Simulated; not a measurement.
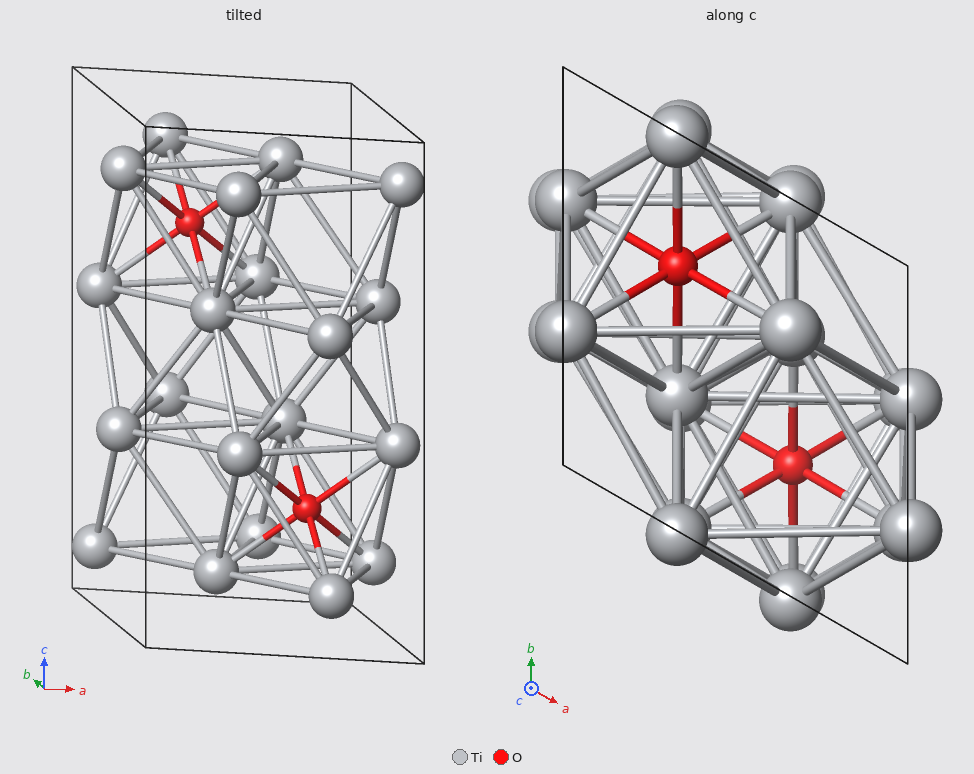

Ball-and-stick representation of a periodic structure, projected slightly off an axis and along the c axis. The parallelepiped is the conventional unit cell. Cell: a = 5.272 Å, b = 5.272 Å, c = 9.736 Å, α = 90.00°, β = 90.00°, γ = 120.00°.

Caption:

- The material is Ti6O.
- The lattice is primitive hexagonal and the space group P-31c (No. 163).
- Atoms per cell: 14 (12 Ti, 2 O).
- The coordination, counted out to bonding distance, is Ti 13 and O 6.

Provenance: a structure based on an entry of the Crystallography Open Database. It was relaxed at fixed volume with DFT r2SCAN, scalar-relativistic, plane waves, PAW.

At this level of theory the run's own cell isn't at rest (stretched, at -11 GPa), so its distances can differ from those at equilibrium, the more so the softer the solid.

The r2SCAN fixed-volume relaxation behind this (14 atoms in its input) took 4.3 min of wall time on 4 threads of Intel Xeon Platinum 8488C (Sapphire Rapids), with a peak memory of 2.3 GiB. The host was shared, so the time is rough. The program was a development build.
